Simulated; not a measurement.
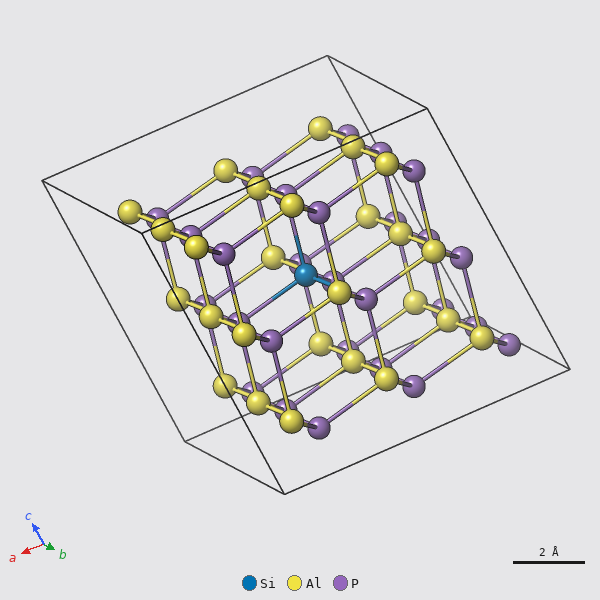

This ball-and-stick model is shown from a general direction. The supercell is drawn as a box. The host is AlP, in a cell of 54 sites, and the cell carries a charge of -1.

Which defect is modelled here, and what are its neighbours?

Answer. Silicon on an aluminium site (a substitutional impurity). It is bonded to four P in a tetrahedral arrangement at about 2.4 Å.

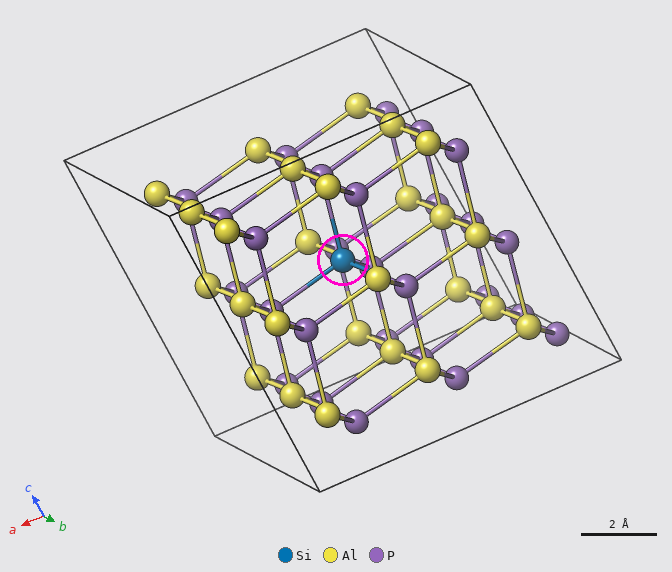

The same cell with a ring at the defect's site.

The atoms were relaxed in the host's cell with DFT PBE, scalar-relativistic, plane waves, PAW.

The PBE relaxation behind this (54 atoms in its input) took 16 s on 4 threads of Intel Xeon Platinum 8488C (Sapphire Rapids), with a peak memory of 1.1 GiB. The machine was shared, so the time is rough. The program was a development build.
